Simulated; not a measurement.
# TiPt: fixed spin moment, part 3 of 4

Does TiPt want a moment, and how stiff is it? The total moment is held at a row of values. The runs shown use PAW.

DFT LDA; a database cell (COD). The steps go on from the part before.

### Step 10. Total moment held at 2 μB, PAW

Contents of input.yaml:

```yaml
crystal:
  lattice:
    - [3.192, 0.0, 0.0]
    - [0.0, 3.192, 0.0]
    - [0.0, 0.0, 3.192]
  atoms:
    - { symbol: Ti, position: [0.5, 0.5, 0.5], spin: 1.0 }
    - { symbol: Pt, position: [0.0, 0.0, 0.0], spin: 1.0 }
magnetization:
  spin_polarized: true
  initial_magnetization: 2.0
  spin_locking: { lock_magnetization: hard }
kpoints:
  mp_grid: { grid: [10, 10, 10] }
scf:
  occupations: { method: fermi_dirac, width: 0.08 }
  lower_state_search: "off"
hamiltonian:
  xc: lda
  pseudopotentials: { kind: paw }
output:
  forces: true
  stress: true
  eigenvalues: true
  write_density: true
  write_potential: true
  elf: true
  volumetric_format: npy
```

Command:

```console
> dft run input.yaml --threads 1 --pin off --max-ram 3072MiB --backend cpu --events-out ev --progress --plain --runs-dir out
```

The log of the run:

```text
Warning: output.stress: scf.convergence.dr2_threshold = 1e-7 eV (the SCF's general default) is looser than the 2e-10 eV advised for a printed stress (1e-10 eV for each atom of the cell: 2). What an SCF threshold leaves in a stress goes as its square root, and in the free energy as the threshold itself, and one threshold admits the most on a small cell: of the crystals measured, under no hybrid functional and no lock of the moments, on runs that ended without the residual-converged pass, on stresses that held no estimate of that error, the worst erred by over 100 MPa in a component at 1e-7 eV an atom and by under 5 at 1e-10. Set scf.convergence.dr2_threshold to 2e-10 eV or tighter. The threshold is an SCF's pass mark: one that does not reach it within its budget of iterations ends unconverged, or closes short of it on a stop that the run arms, and scf.convergence.dr2_threshold's page says what that costs each kind of run
Engine: dft
Pseudopotentials: kind: paw
Pseudopotential: Ti, paw, valence charge 12, recommended cutoff 420 eV (normal)
Pseudopotential: Pt, paw, valence charge 18, recommended cutoff 420 eV (normal)
Functional definition: SPW92
  exchange = slater_x
  correlation = pw_c
Crystal: 2 atoms, lattice volume = 32.523 Å³
Basis set: ecut = 420 eV, 619 PW (Γ)
Bands: 20, of which v1, the nominal top of the filled ones, is band 15 counted from 1 (14 counted from 0)
Symmetry: 48 space group operations
Space group: Pm-3m (ITA 221), of the structure as read, at distance tolerance 3.2e-5 Å
Magnetic group: BNS 221.92 (UNI 1594), of the structure as read, at distance tolerance 3.2e-5 Å
k-points: 56 of 1000
Non-local potential: Ti, projectors of the file, l = 0: 3, l = 1: 2, l = 2: 3, l = 3: 1
Non-local potential: Pt, projectors of the file, l = 0: 3, l = 1: 2, l = 2: 2, l = 3: 1
PAW form: soft (Blöchl's): semilocal exchange-correlation on the pseudo side does not see the compensation charge
PAW frozen core: Ti, regenerated for the run's functional, and the local potential with it (the file was generated under x = pbe(κ = 0.804, μ = 0.2195149727645171), c = pbe(β = 0.06672455060314922))
PAW frozen core: Pt, regenerated for the run's functional, and the local potential with it (the file was generated under x = pbe(κ = 0.804, μ = 0.2195149727645171), c = pbe(β = 0.06672455060314922))
PAW one-centre angular grid: Ti, 590 points (default); XC on 64 Gauss nodes
PAW one-centre angular grid: Pt, 590 points (default); XC on 64 Gauss nodes
Initial density: superposition of atomic densities (chi_scale 0.1, normalization cell)
Starting moments: Σ|m| = 2 μB on 2 of 2 sites
Initial wavefunctions: pseudopotential atomic-orbital guess
Functional: x = slater, c = lda
SCF iter   1: F=—  HF=-14697.598819 eV  |F-HF|=—  |Δ(HF+E_count)|=         —  Δρ=7.62e-2 (↑7.62e-2 ↓5.74e-2)  dr2=7.73e0  dr2_m=1.67e-1  M=2.000 μB ∫|m|=2.000 μB  β_m=0.30  ethr=3.10e-3  ⟨swp⟩=4.1  Hψ=8428  notcnv=0
preconditioner: auto → none  [metal: Δε(μ)=0.014 eV  Ē_g=5.191 eV  σ=0.080 eV  W_gap=0.04  n_scr=6 (ndim 8)  ℏωp=24.4 eV  f_vac=0.000  D(μ)=2.40/eV (n_scr^D=26)  sad-step TF]
SCF iter   2: F=—  HF=-14696.553635 eV  |F-HF|=—  |Δ(HF+E_count)|=    1.05e0  Δρ=3.93e-2 (↑3.93e-2 ↓2.14e-2)  dr2=8.69e-1  dr2_m=1.06e-1  M=2.000 μB ∫|m|=2.000 μB  β_m=0.36  ethr=3.10e-3  ⟨swp⟩=2.1  Hψ=4362  notcnv=0
SCF iter   3: F=—  HF=-14696.372553 eV  |F-HF|=—  |Δ(HF+E_count)|=   1.81e-1  Δρ=2.26e-2 (↑2.26e-2 ↓1.19e-2)  dr2=3.31e-1  dr2_m=4.67e-2  M=2.000 μB ∫|m|=2.000 μB  β_m=0.35  ethr=2.90e-3  ⟨swp⟩=2.4  Hψ=4010  notcnv=0  defer=2
SCF iter   4: F=—  HF=-14696.343647 eV  |F-HF|=—  |Δ(HF+E_count)|=   2.89e-2  Δρ=1.14e-2 (↑7.48e-3 ↓1.14e-2)  dr2=1.04e-2  dr2_m=2.24e-2  M=2.000 μB ∫|m|=2.000 μB  β_m=0.65  ethr=1.10e-3  ⟨swp⟩=2.0  Hψ=3435  notcnv=0  defer=2
SCF iter   5: F=—  HF=-14696.362167 eV  |F-HF|=—  |Δ(HF+E_count)|=   1.85e-2  Δρ=2.94e-3 (↑8.37e-4 ↓2.94e-3)  dr2=8.25e-3  dr2_m=4.53e-4  M=2.000 μB ∫|m|=2.000 μB  β_m=0.78  ethr=3.48e-5  ⟨swp⟩=2.1  Hψ=3995  notcnv=0  defer=2
SCF iter   6: F=—  HF=-14696.361327 eV  |F-HF|=—  |Δ(HF+E_count)|=   8.40e-4  Δρ=9.15e-4 (↑9.15e-4 ↓4.25e-4)  dr2=9.49e-4  dr2_m=3.56e-5  M=2.000 μB ∫|m|=2.000 μB  β_m=0.75  ethr=2.75e-5  ⟨swp⟩=1.6  Hψ=2703  notcnv=0  defer=2
SCF iter   7: F=—  HF=-14696.361237 eV  |F-HF|=—  |Δ(HF+E_count)|=   9.00e-5  Δρ=3.86e-4 (↑3.86e-4 ↓1.45e-4)  dr2=1.65e-4  dr2_m=4.73e-6  M=2.000 μB ∫|m|=2.000 μB  β_m=0.88  ethr=3.16e-6  ⟨swp⟩=1.1  Hψ=2246  notcnv=0  defer=2
SCF iter   8: F=—  HF=-14696.361216 eV  |F-HF|=—  |Δ(HF+E_count)|=   2.15e-5  Δρ=6.38e-5 (↑6.38e-5 ↓2.56e-5)  dr2=4.29e-6  dr2_m=2.11e-7  M=2.000 μB ∫|m|=2.000 μB  β_m=0.94  ethr=5.49e-7  ⟨swp⟩=1.4  Hψ=2307  notcnv=0  defer=2
SCF iter   9: F=—  HF=-14696.361217 eV  |F-HF|=—  |Δ(HF+E_count)|=   1.02e-6  Δρ=1.07e-5 (↑1.07e-5 ↓5.69e-6)  dr2=1.55e-7  dr2_m=2.77e-9  M=2.000 μB ∫|m|=2.000 μB  β_m=0.97  ethr=1.43e-8  ⟨swp⟩=1.7  Hψ=2410  notcnv=0  defer=2
SCF iter  10: F=-14696.361217 eV  HF=-14696.361217 eV  |F-HF|=3.49e-10  |Δ(HF+E_count)|=   9.88e-9  Δρ=7.84e-7 (↑4.27e-7 ↓7.84e-7)  dr2=4.18e-10  dr2_m=3.95e-11  M=2.000 μB ∫|m|=2.000 μB  ethr=3.33e-10  ⟨swp⟩=6.3  Hψ=10496  notcnv=0
SCF 1 converged in 10 iterations: F = -14696.361217 eV  dr2 = 4.18e-10
SCF converged after 10 iterations
Stability checked in part: among states of this total moment the steps that led to this state did not find it unstable. No probe was made; neither looks for a lower state of another moment (fixed_total_moment; see scf.lower_state_search)
Magnetization: 2.0000 μB (16.0000 up, 14.0000 down)
Absolute magnetization: 2.0002 μB (∫|ρ↑−ρ↓|, with the PAW one-centre terms)
Spin contamination: 0.0036 ħ² per cell (⟨S²⟩ above its minimum at these occupations)
Per-site moments (μB) at R_I (Å): [(1.1056780612614663, 1.1402956491629703), (0.4835085265947651, 1.1402956491629703)]
Free energy (F): -14696.361217 eV
Harris-Foulkes:  -14696.361217 eV  (|F-HF|=3.49e-10)
Internal energy: -14696.298019 eV  (E = F + TS)
E sigma→0 (E₀):  -14696.329618 eV
Entropy (-TS):   -0.063198 eV (-31.599 meV/atom)
Fermi energy:    17.724261 (↑ 18.363012, ↓ 17.085510) eV
--- Per-component energies (eV) ---
  E_band       = -337.856805
  E_kinetic    = 910.540312
  E_local      = -2456.085575  (includes V_loc(G=0)·N_el)
  E_nonlocal   = 218.593888
  E_hartree    = 940.762878
  E_xc         = -357.453924
  E_vxc        = -424.911522  (∫ρ·V_xc dr)
  E_paw        = -10176.941170  (= ΣΔE_a)
  E_vpaw       = -467.519289  (= ΣTr[D̂ρ^β])
  E_aug_tail   = 0.000278  (compensation charges beyond the density's cutoff)
  E_ewald      = -3776.504524
  E_core_change = 0.789820  (= ΣΔE_core)
  E_smearing   = -0.063198  (= −TS)
  E_closure    = 0.000000  (closes the sum)
  Σ components = -14696.361217   (vs F -14696.361217, Δ=0.00e0)
--- Forces (eV/Å), atoms counted from 1 ---
  atom   1  Ti     0.00000000    -0.00000000    -0.00000000
  atom   2  Pt    -0.00000000     0.00000000    -0.00000000
  max |Σ_I F_I| component: 4.73e-29 eV/Å
--- Stress (GPa, compression-positive) ---
      -10.113769      -0.000000       0.000000
        0.000000     -10.113769       0.000000
        0.000000       0.000000     -10.113769
  P = ⅓ Tr σ = -10.1138 GPa (-101.138 kbar)
--- Band table (eV; the first three rows and the last of 112) ---
  k-point 0 ↑: bands = ["-81.1176", "-39.0125", "-35.2251", "-35.2251", "-35.2251", "-15.5002", "-15.5002", "-15.5002", "9.1488", "12.1657", "12.1657", "14.8309", "14.8309", "14.8309", "18.4432", "18.4432", "20.1232", "20.1232", "20.1232", "25.1877"]
  k-point 1 ↑: bands = ["-81.1174", "-39.0117", "-35.2291", "-35.2246", "-35.2246", "-15.5166", "-15.4995", "-15.4995", "9.3373", "12.2381", "12.2870", "14.7897", "14.7897", "14.8753", "18.3069", "18.4869", "19.8189", "19.8189", "20.0475", "24.3502"]
  k-point 2 ↑: bands = ["-81.1171", "-39.0096", "-35.2394", "-35.2235", "-35.2235", "-15.5593", "-15.4979", "-15.4979", "9.8737", "12.4423", "12.6248", "14.6848", "14.6848", "14.9974", "17.9375", "18.5505", "19.1903", "19.1903", "19.8442", "22.6792"]
  k-point 55 ↓: bands = ["-80.8884", "-37.9657", "-35.0005", "-35.0005", "-35.0005", "-14.6390", "-14.6390", "-14.6390", "13.4410", "13.4410", "13.4410", "16.5986", "16.5986", "16.5986", "16.6657", "16.6657", "21.1157", "21.1157", "21.8449", "26.6942"]
```

Run time: 5.6 s. Hardware: 1 thread of Arm Neoverse V1, shared host; peak memory 0.33 GiB.

Read from it: total moment 2.00 μB; site moments Ti1 1.11, Pt2 0.48 μB; pressure -10.11 GPa; no gap.

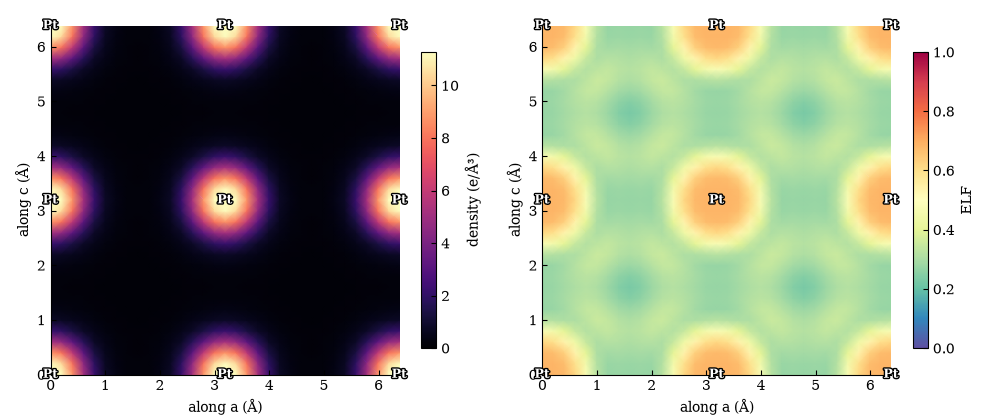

Density (left) and ELF (right) in a lattice plane of the grid's cell (edges 3.19 and 3.19 Å, at 0.000 of the third edge), which holds Pt. Only atoms in the plane are labelled. Both are smooth fields of the valence electrons: close to the nuclei they are not physical.

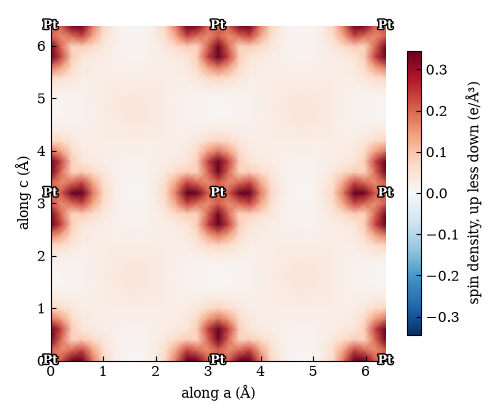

Spin density in a lattice plane of the grid's cell (edges 3.19 and 3.19 Å, at 0.000 of the third edge), which holds Pt.

### Step 11. Total moment held at 2.8 μB, PAW

Contents of input.yaml:

```yaml
crystal:
  lattice:
    - [3.192, 0.0, 0.0]
    - [0.0, 3.192, 0.0]
    - [0.0, 0.0, 3.192]
  atoms:
    - { symbol: Ti, position: [0.5, 0.5, 0.5], spin: 1.4 }
    - { symbol: Pt, position: [0.0, 0.0, 0.0], spin: 1.4 }
magnetization:
  spin_polarized: true
  initial_magnetization: 2.8
  spin_locking: { lock_magnetization: hard }
kpoints:
  mp_grid: { grid: [10, 10, 10] }
scf:
  occupations: { method: fermi_dirac, width: 0.08 }
  lower_state_search: "off"
hamiltonian:
  xc: lda
  pseudopotentials: { kind: paw }
output:
  forces: true
  stress: true
  eigenvalues: true
```

Command:

```console
> dft run input.yaml --threads 1 --pin off --max-ram 3072MiB --backend cpu --events-out ev --progress --plain --runs-dir out
```

The log of the run:

```text
Warning: output.stress: scf.convergence.dr2_threshold = 1e-7 eV (the SCF's general default) is looser than the 2e-10 eV advised for a printed stress (1e-10 eV for each atom of the cell: 2). What an SCF threshold leaves in a stress goes as its square root, and in the free energy as the threshold itself, and one threshold admits the most on a small cell: of the crystals measured, under no hybrid functional and no lock of the moments, on runs that ended without the residual-converged pass, on stresses that held no estimate of that error, the worst erred by over 100 MPa in a component at 1e-7 eV an atom and by under 5 at 1e-10. Set scf.convergence.dr2_threshold to 2e-10 eV or tighter. The threshold is an SCF's pass mark: one that does not reach it within its budget of iterations ends unconverged, or closes short of it on a stop that the run arms, and scf.convergence.dr2_threshold's page says what that costs each kind of run
[... 7 set-up lines as earlier in the session ...]
Crystal: 2 atoms, lattice volume = 32.523 Å³
Basis set: ecut = 420 eV, 619 PW (Γ)
Bands: 21, of which v1, the nominal top of the filled ones, is band 15 counted from 1 (14 counted from 0)
[... 2 set-up lines as earlier in the session ...]
Magnetic group: BNS 221.92 (UNI 1594), of the structure as read, at distance tolerance 3.2e-5 Å
k-points: 56 of 1000
[... 8 set-up lines as earlier in the session ...]
Starting moments: Σ|m| = 2.8 μB on 2 of 2 sites
[... 2 set-up lines as earlier in the session ...]
SCF iter   1: F=—  HF=-14696.854935 eV  |F-HF|=—  |Δ(HF+E_count)|=         —  Δρ=8.63e-2 (↑8.63e-2 ↓5.64e-2)  dr2=8.91e0  dr2_m=3.04e-1  M=2.800 μB ∫|m|=2.800 μB  β_m=0.30  ethr=3.10e-3  ⟨swp⟩=4.0  Hψ=8741  notcnv=0
preconditioner: auto → none  [metal: Δε(μ)=0.022 eV  Ē_g=6.431 eV  σ=0.080 eV  W_gap=0.07  n_scr=6 (ndim 8)  ℏωp=24.4 eV  f_vac=0.000  D(μ)=3.26/eV (n_scr^D=32)  sad-step TF]
SCF iter   2: F=—  HF=-14695.712660 eV  |F-HF|=—  |Δ(HF+E_count)|=    1.14e0  Δρ=4.61e-2 (↑4.61e-2 ↓2.31e-2)  dr2=8.54e-1  dr2_m=2.24e-1  M=2.800 μB ∫|m|=2.800 μB  β_m=0.37  ethr=3.10e-3  ⟨swp⟩=2.1  Hψ=4502  notcnv=0  defer=70
SCF iter   3: F=—  HF=-14695.582692 eV  |F-HF|=—  |Δ(HF+E_count)|=   1.30e-1  Δρ=2.27e-2 (↑2.27e-2 ↓1.57e-2)  dr2=2.03e-1  dr2_m=8.21e-2  M=2.800 μB ∫|m|=2.800 μB  β_m=0.40  ethr=2.85e-3  ⟨swp⟩=2.5  Hψ=4094  notcnv=0  defer=70
SCF iter   4: F=—  HF=-14695.586567 eV  |F-HF|=—  |Δ(HF+E_count)|=   3.88e-3  Δρ=1.10e-2 (↑8.13e-3 ↓1.10e-2)  dr2=6.03e-3  dr2_m=2.48e-2  M=2.800 μB ∫|m|=2.800 μB  β_m=0.57  ethr=6.77e-4  ⟨swp⟩=2.0  Hψ=3423  notcnv=0  defer=70
SCF iter   5: F=—  HF=-14695.605702 eV  |F-HF|=—  |Δ(HF+E_count)|=   1.91e-2  Δρ=3.14e-3 (↑1.41e-3 ↓3.14e-3)  dr2=9.69e-3  dr2_m=5.39e-4  M=2.800 μB ∫|m|=2.800 μB  β_m=0.70  ethr=2.01e-5  ⟨swp⟩=2.0  Hψ=4574  notcnv=0  defer=73
SCF iter   6: F=—  HF=-14695.604422 eV  |F-HF|=—  |Δ(HF+E_count)|=   1.28e-3  Δρ=6.86e-4 (↑6.86e-4 ↓2.27e-4)  dr2=1.91e-4  dr2_m=4.64e-5  M=2.800 μB ∫|m|=2.800 μB  β_m=0.78  ethr=2.01e-5  ⟨swp⟩=1.9  Hψ=2943  notcnv=0  defer=73
SCF iter   7: F=—  HF=-14695.604423 eV  |F-HF|=—  |Δ(HF+E_count)|=   9.33e-8  Δρ=2.16e-4 (↑2.16e-4 ↓5.68e-5)  dr2=3.60e-5  dr2_m=2.19e-6  M=2.800 μB ∫|m|=2.800 μB  β_m=0.87  ethr=6.36e-7  ⟨swp⟩=1.5  Hψ=2458  notcnv=0  defer=73
SCF iter   8: F=—  HF=-14695.604418 eV  |F-HF|=—  |Δ(HF+E_count)|=   5.02e-6  Δρ=3.63e-5 (↑3.63e-5 ↓2.95e-5)  dr2=2.02e-6  dr2_m=5.82e-8  M=2.800 μB ∫|m|=2.800 μB  β_m=0.94  ethr=1.20e-7  ⟨swp⟩=1.5  Hψ=2374  notcnv=0  defer=73
SCF iter   9: F=-14695.604417 eV  HF=-14695.604417 eV  |F-HF|=6.15e-8  |Δ(HF+E_count)|=   2.61e-7  Δρ=7.19e-6 (↑5.62e-6 ↓7.19e-6)  dr2=6.86e-8  dr2_m=3.09e-9  M=2.800 μB ∫|m|=2.800 μB  ethr=3.33e-10  ⟨swp⟩=5.4  Hψ=8379  notcnv=0
SCF 1 converged in 9 iterations: F = -14695.604417 eV  dr2 = 6.86e-8
SCF converged after 9 iterations
Stability checked in part: among states of this total moment the steps that led to this state did not find it unstable. No probe was made; neither looks for a lower state of another moment (fixed_total_moment; see scf.lower_state_search)
Magnetization: 2.8000 μB (16.4000 up, 13.6000 down)
Absolute magnetization: 2.8001 μB (∫|ρ↑−ρ↓|, with the PAW one-centre terms)
Spin contamination: 0.0037 ħ² per cell (⟨S²⟩ above its minimum at these occupations)
Per-site moments (μB) at R_I (Å): [(1.4238821246714735, 1.1402956491629703), (0.7307117260910937, 1.1402956491629703)]
Free energy (F): -14695.604417 eV
Harris-Foulkes:  -14695.604417 eV  (|F-HF|=6.15e-8)
Internal energy: -14695.552606 eV  (E = F + TS)
E sigma→0 (E₀):  -14695.578512 eV
Entropy (-TS):   -0.051811 eV (-25.905 meV/atom)
Fermi energy:    17.300969 (↑ 18.655228, ↓ 15.946709) eV
--- Per-component energies (eV) ---
  E_band       = -334.644692
  E_kinetic    = 912.321069
  E_local      = -2460.566761  (includes V_loc(G=0)·N_el)
  E_nonlocal   = 220.109186
  E_hartree    = 943.631700
  E_xc         = -357.502260
  E_vxc        = -425.004703  (∫ρ·V_xc dr)
  E_paw        = -10177.831115  (= ΣΔE_a)
  E_vpaw       = -468.769293  (= ΣTr[D̂ρ^β])
  E_aug_tail   = 0.000279  (compensation charges beyond the density's cutoff)
  E_ewald      = -3776.504524
  E_core_change = 0.789820  (= ΣΔE_core)
  E_smearing   = -0.051811  (= −TS)
  E_closure    = 0.000000  (closes the sum)
  Σ components = -14695.604417   (vs F -14695.604417, Δ=0.00e0)
--- Forces (eV/Å), atoms counted from 1 ---
  atom   1  Ti     0.00000000    -0.00000000     0.00000000
  atom   2  Pt    -0.00000000    -0.00000000     0.00000000
  max |Σ_I F_I| component: 7.10e-30 eV/Å
--- Stress (GPa, compression-positive) ---
       -5.746727       0.000000       0.000000
       -0.000000      -5.746727       0.000000
        0.000000       0.000000      -5.746727
  P = ⅓ Tr σ = -5.7467 GPa (-57.467 kbar)
--- Band table (eV; the first three rows and the last of 112) ---
  k-point 0 ↑: bands = ["-81.2503", "-38.6872", "-35.3716", "-35.3716", "-35.3716", "-15.1995", "-15.1995", "-15.1995", "9.0166", "12.0087", "12.0087", "14.7176", "14.7176", "14.7176", "18.5462", "18.5462", "20.3189", "20.3189", "20.3189", "25.0832", "25.0832"]
  k-point 1 ↑: bands = ["-81.2501", "-38.6864", "-35.3755", "-35.3712", "-35.3712", "-15.2165", "-15.1989", "-15.1989", "9.2055", "12.0791", "12.1303", "14.6736", "14.6736", "14.7599", "18.4088", "18.5870", "19.9995", "19.9995", "20.2441", "24.2576", "25.6436"]
  k-point 2 ↑: bands = ["-81.2498", "-38.6844", "-35.3857", "-35.3701", "-35.3701", "-15.2609", "-15.1972", "-15.1972", "9.7421", "12.2767", "12.4707", "14.5613", "14.5613", "14.8758", "18.0383", "18.6288", "19.3525", "19.3525", "20.0442", "22.6242", "27.0029"]
  k-point 55 ↓: bands = ["-80.9144", "-37.3757", "-35.0209", "-35.0209", "-35.0209", "-14.0771", "-14.0771", "-14.0771", "13.4770", "13.4770", "13.4770", "16.6627", "16.6627", "16.8779", "16.8779", "16.8779", "21.6504", "21.6504", "21.8730", "27.0034", "27.0034"]
```

Run time: 4.4 s. Hardware: 1 thread of Arm Neoverse V1, shared host; peak memory 0.33 GiB.

In short: total moment 2.80 μB; site moments Ti1 1.42, Pt2 0.73 μB; pressure -5.75 GPa; no gap.

### Step 12. Field of 300 T on the spins, PAW

Contents of input.yaml:

```yaml
crystal:
  lattice:
    - [3.192, 0.0, 0.0]
    - [0.0, 3.192, 0.0]
    - [0.0, 0.0, 3.192]
  atoms:
    - { symbol: Ti, position: [0.5, 0.5, 0.5], spin: 0.05 }
    - { symbol: Pt, position: [0.0, 0.0, 0.0], spin: 0.05 }
magnetization:
  spin_polarized: true
  magnetic_field: 300
kpoints:
  mp_grid: { grid: [10, 10, 10] }
scf:
  occupations: { method: fermi_dirac, width: 0.08 }
  convergence: { dr2_threshold: 1.0e-10 }
  lower_state_search: "off"
hamiltonian:
  xc: lda
  pseudopotentials: { kind: paw }
output:
  forces: true
  stress: true
  eigenvalues: true
```

Command:

```console
> dft run input.yaml --threads 1 --pin off --max-ram 3072MiB --backend cpu --events-out ev --progress --plain --runs-dir out
```

The log of the run, shortened:

```text
[...]
[... 4 set-up lines as earlier in the session ...]
[...]
Crystal: 2 atoms, lattice volume = 32.523 Å³
Basis set: ecut = 420 eV, 619 PW (Γ)
Bands: 20, of which v1, the nominal top of the filled ones, is band 15 counted from 1 (14 counted from 0)
[...]
Fermi energy:    17.978094 eV
[...]
--- Forces (eV/Å), atoms counted from 1 ---
  atom   1  Ti     0.00000000     0.00000000    -0.00000000
  atom   2  Pt    -0.00000000    -0.00000000    -0.00000000
[...]
--- Stress (GPa, compression-positive) ---
      -13.287055       0.000000       0.000000
        0.000000     -13.287055       0.000000
        0.000000       0.000000     -13.287055
  P = ⅓ Tr σ = -13.2871 GPa (-132.871 kbar)
--- Band table (eV; the first three rows and the last of 112) ---
[... band rows left out ...]
[...]
```

Run time: 6.9 s. Hardware: 1 thread of Arm Neoverse V1, shared host; peak memory 0.33 GiB.

In short: total moment 0.11 μB; site moments Ti1 0.07, Pt2 0.02 μB; pressure -13.29 GPa; no gap.

(Continued in part 4 of 4.)
